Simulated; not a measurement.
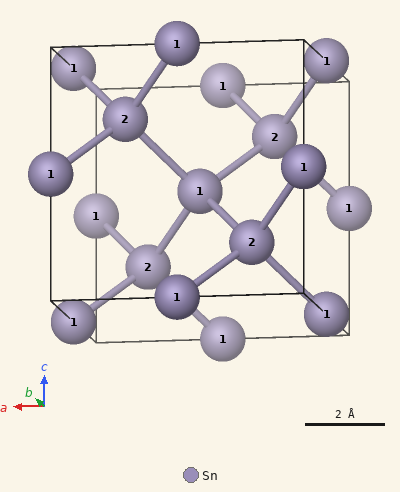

*The structure (ball-and-stick view of the cell 4 times as large as that of the calculation, set on its symmetry axes, seen at an oblique angle; atoms are numbered from 1 in the order of the input). An atom can appear more than once, as a periodic image.*

Near neighbours in the periodic cell (some may lie outside the picture): Sn has 4 Sn at 2.85 Å.

## Single-point calculation of Sn

Sn (2 atoms in the cell), computed with DFT PBEsol, scalar-relativistic, plane waves, PAW, no spin polarisation.

The structure derives from an entry of the Crystallography Open Database. It belongs to a series of runs on one base structure; here: strain +0.015 along x and y, +0.015 along z, atoms carried along. Figures and captions count atoms from 1; the log counts them from 0 in places.

The program's output
```
Engine: dft, x86_64-unknown-linux-gnu
Pseudopotentials: kind: paw
Pseudopotential: Sn, paw, valence charge 14, recommended cutoff 420 eV (normal), Sn.paw
Functional definition: PBEsol
  exchange = pbesol_x
  correlation = pbesol_c
Crystal: 2 atoms, lattice volume = 71.501 Å³
Basis set: ecut = 420 eV, 1411 PW (Γ), exchange–correlation on 64×64×64 points (8 copies of the dense FFT grid, shifted against one another)
Bands: 18, of which v1, the nominal top of the filled ones, is band 14 counted from 1 (13 counted from 0)
Symmetry: 48 space group operations
Space group: Fd-3m (ITA 227), of the structure as read, at distance tolerance 4.2e-5 Å
k-points: 72 of 1728
Non-local potential: Sn, projectors of the file, l = 0: 2, l = 1: 2, l = 2: 2, l = 3: 2
PAW form: soft (Blöchl's): semilocal exchange-correlation on the pseudo side does not see the compensation charge
PAW frozen core: Sn, regenerated for the run's functional, and the local potential with it (the file was generated under x = pbe(κ = 0.804, μ = 0.2195149727645171), c = pbe(β = 0.06672455060314922))
PAW one-centre angular grid: Sn, 590 points (default); XC on 64 Gauss nodes
Initial density: superposition of atomic densities (neutral atoms: chi_scale 0, normalization atom), corrected by the library's trained network
Initial wavefunctions: pseudopotential atomic-orbital guess
Functional: x = pbesol(κ = 0.804, μ = 0.12345679012345678), c = pbesol(β = 0.046)
SCF iter   1: F=—  HF=-11899.506937 eV  |F-HF|=—  |Δ(HF+E_count)|=         —  Δρ=2.47e-3  dr2=5.18e-3  ethr=1.77e-3  ⟨swp⟩=5.5  Hψ=6507  notcnv=0
preconditioner: auto → Kerker (q_TF=auto, 2.334 Å⁻¹)  [metal: Δε(μ)=0.072 eV  Ē_g=19.842 eV  σ=0.150 eV  W_gap=0.27  n_scr=14 (ndim 8)  ℏωp=23.2 eV  f_vac=0.109  D(μ)=0.20/eV (n_scr^D=0)]
SCF iter   2: F=—  HF=-11899.504046 eV  |F-HF|=—  |Δ(HF+E_count)|=   2.89e-3  Δρ=1.52e-3  dr2=2.61e-3  ethr=1.85e-5  ⟨swp⟩=1.1  Hψ=1890  notcnv=0
SCF iter   3: F=—  HF=-11899.503836 eV  |F-HF|=—  |Δ(HF+E_count)|=   2.10e-4  Δρ=6.18e-4  dr2=3.66e-4  ethr=9.34e-6  ⟨swp⟩=2.0  Hψ=2305  notcnv=0
SCF iter   4: F=—  HF=-11899.504015 eV  |F-HF|=—  |Δ(HF+E_count)|=   1.80e-4  Δρ=6.31e-4  dr2=3.18e-4  ethr=1.31e-6  ⟨swp⟩=2.0  Hψ=2305  notcnv=0
SCF iter   5: F=—  HF=-11899.503933 eV  |F-HF|=—  |Δ(HF+E_count)|=   8.25e-5  Δρ=6.72e-5  dr2=6.36e-6  ethr=1.14e-6  ⟨swp⟩=2.0  Hψ=2305  notcnv=0
SCF iter   6: F=—  HF=-11899.503945 eV  |F-HF|=—  |Δ(HF+E_count)|=   1.26e-5  Δρ=2.24e-5  dr2=3.77e-7  ethr=2.27e-8  ⟨swp⟩=2.0  Hψ=1589  notcnv=0
SCF iter   7: F=-11899.503946 eV  HF=-11899.503946 eV  |F-HF|=2.42e-8  |Δ(HF+E_count)|=   7.43e-7  Δρ=2.82e-6  dr2=6.09e-9  ethr=3.57e-10  ⟨swp⟩=11.7  Hψ=10198  notcnv=0
SCF 1 converged in 7 iterations: F = -11899.503946 eV  dr2 = 6.09e-9
  greatest PAW one-centre occupation: 0.991 electrons in one spin orbital (limit 2), on the Sn atom at site 1 (counted from 0), in its partial waves of l = 2
```

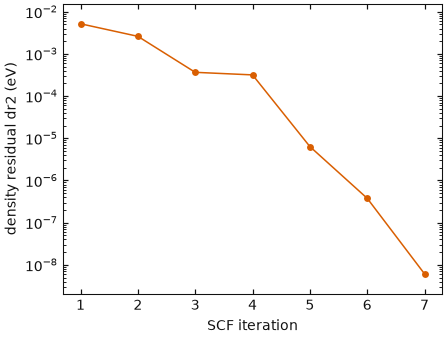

*Convergence of the self-consistent field: density residual dr2 against the SCF iteration.*

The residual falls at every step.

```
SCF converged after 7 iterations
Free energy (F): -11899.503946 eV
Harris-Foulkes:  -11899.503946 eV  (|F-HF|=2.42e-8)
Internal energy: -11899.501672 eV  (E = F + TS)
E sigma→0 (E₀):  -11899.502809 eV
Entropy (-TS):   -0.002274 eV (-1.137 meV/atom)
Fermi energy:    7.093666 eV
--- Per-component energies (eV) ---
  E_band       = -264.654573
  E_kinetic    = 374.390605
  E_local      = -2360.540261  (includes V_loc(G=0)·N_el)
  E_nonlocal   = -60.531625
  E_hartree    = 1343.943713
  E_xc         = -757.105985
  E_vxc        = -192.281467  (∫ρ·V_xc dr)
  E_paw        = -8132.696860  (= ΣΔE_a)
  E_vpaw       = -713.581043  (= ΣTr[D̂ρ^β])
  E_aug_tail   = -0.000001  (compensation charges beyond the density's cutoff)
  E_ewald      = -2307.530937
  E_core_change = 0.569680  (= ΣΔE_core)
  E_smearing   = -0.002274  (= −TS)
  E_closure    = 0.000000  (closes the sum)
  Σ components = -11899.503946   (vs F -11899.503946, Δ=0.00e0)
--- Forces (eV/Å), atoms counted from 1 ---
  atom   1  Sn     0.00000000     0.00000000    -0.00000000
  atom   2  Sn     0.00000000     0.00000000     0.00000000
  max |Σ_I F_I| component: 6.48e-17 eV/Å
--- Stress (GPa, compression-positive) ---
       -0.863202       0.000000      -0.000000
        0.000000      -0.863202      -0.000000
        0.000000       0.000000      -0.863202
  P = ⅓ Tr σ = -0.8632 GPa (-8.632 kbar)
--- Band table (eV; the first three rows and the last of 72) ---
  k-point 0: bands = ["-14.4284", "-14.4284", "-14.4284", "-14.3736", "-14.3736", "-14.0981", "-14.0981", "-14.0981", "-14.0934", "-14.0934", "-3.2210", "6.1103", "7.1990", "7.1990", "7.1990", "9.2550", "9.2550", "9.2550"]
  k-point 1: bands = ["-14.4333", "-14.4333", "-14.4269", "-14.3670", "-14.3670", "-14.1116", "-14.1116", "-14.1001", "-14.0810", "-14.0810", "-3.1566", "5.3903", "7.0673", "7.0673", "7.5021", "9.4258", "9.4258", "9.5057"]
  k-point 2: bands = ["-14.4426", "-14.4426", "-14.4225", "-14.3530", "-14.3530", "-14.1266", "-14.1266", "-14.1054", "-14.0689", "-14.0689", "-2.9664", "4.2362", "6.7835", "6.7835", "7.5236", "9.7913", "9.7913", "10.3038"]
  k-point 71: bands = ["-14.4896", "-14.4896", "-14.3014", "-14.3014", "-14.2394", "-14.2394", "-14.2007", "-14.2007", "-14.0163", "-14.0163", "-0.2197", "-0.2197", "4.2370", "4.2370", "10.3738", "10.3738", "11.0738", "11.0738"]
```

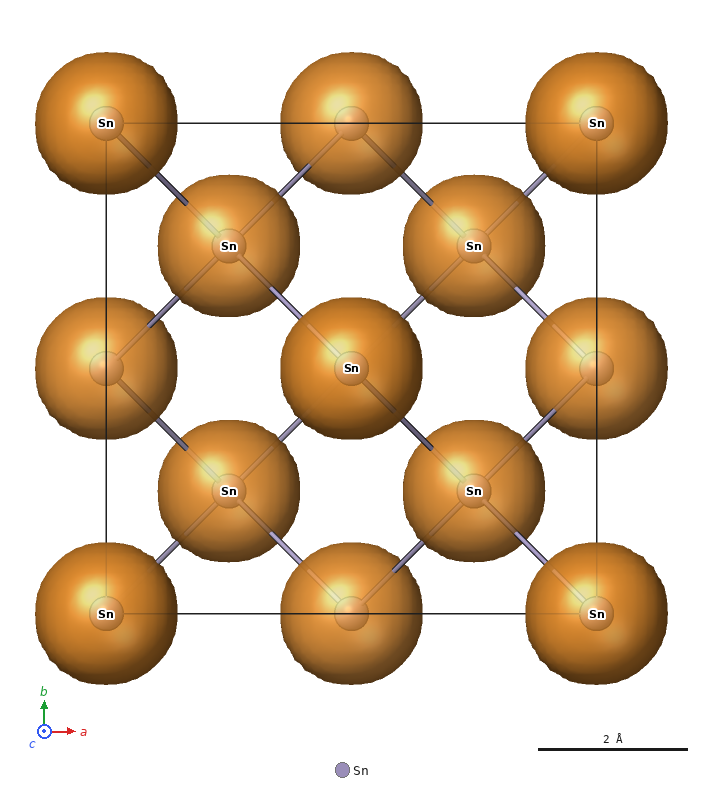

*Isosurface of the valence pseudo-density at 0.6 e/Å³ (orange), seen along the c axis. Sticks mark near contacts. The outline is the cell set on symmetry axes.*

At this value the density breaks into separate islands; it holds about 70 % of the electrons treated as valence (semicore included). It is pinched off along the Sn–Sn (2.85 Å) contacts. On the grid the lowest density along these lines, outside the cores, is 0.34 e/Å³ (Sn–Sn, 2.85 Å). The plotted fields are those of the smooth pseudo-waves, so they aren't physical inside the PAW spheres.

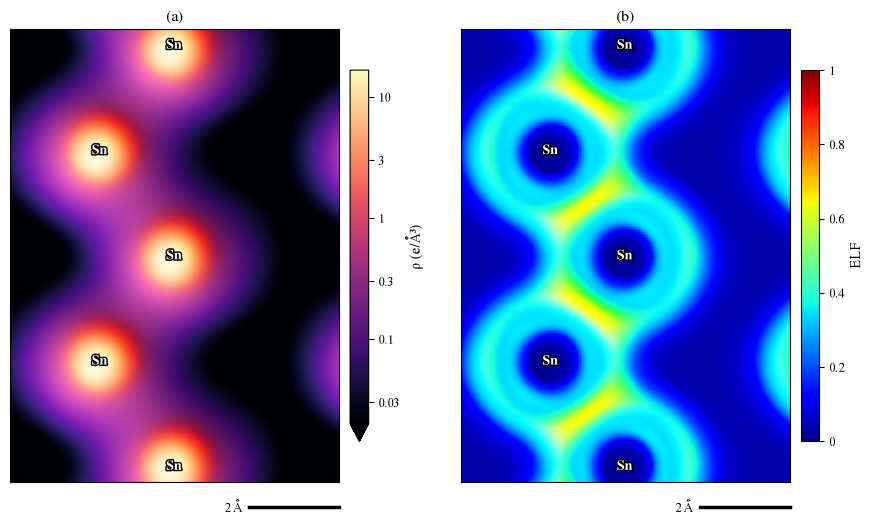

*(a) valence charge density (pseudo); (b) ELF on the (101) plane of the conventional cell.*

The section cuts through Sn sites. Sn–Sn (2.85 Å): ρ is about 0.34 e/Å³ halfway; the ELF peaks at about 0.65 between the atoms. Away from the nuclei the density in this plane falls to 0.01 e/Å³ at its lowest.

This output came from the following input.

Input
```yaml
crystal:
  lattice:
    - [0.0, 3.294284, 3.294284]
    - [3.294284, 0.0, 3.294284]
    - [3.294284, 3.294284, 0.0]
  atoms:
    - { symbol: Sn, position: [0.5, 0.5, 0.5] }
    - { symbol: Sn, position: [0.75, 0.75, 0.75] }
basis:
  ecutwfc: 420
kpoints:
  mp_grid: { grid: [12, 12, 12] }
hamiltonian:
  xc: pbesol
scf:
  occupations: { method: gaussian, width: 0.15 }
output:
  forces: true
  stress: true
  eigenvalues: true
  write_density: true
  write_potential: true
  elf: true
  volumetric_format: npy
```

Launched with:
```bash
dft run input.yaml --threads 1 --pin off --max-ram 2560MiB --backend cpu --events-out ev --progress --plain --runs-dir out
```

Key numbers

- outcome: converged
- space group (tolerance 0.01 Å): Fd-3m (227)
- electrons treated: 28
- free energy: −11899.5039 eV
- Fermi energy: 7.094 eV
- gap on the k-point mesh: none (metallic)
- pressure: −0.86 GPa
- largest force (length of the vector): under 0.001 eV/Å
- hardware: 1 thread of Intel Xeon (Sapphire Rapids), 32 GiB of memory available, shared host
- wall time: 4.4 s
- peak memory: 0.42 GiB
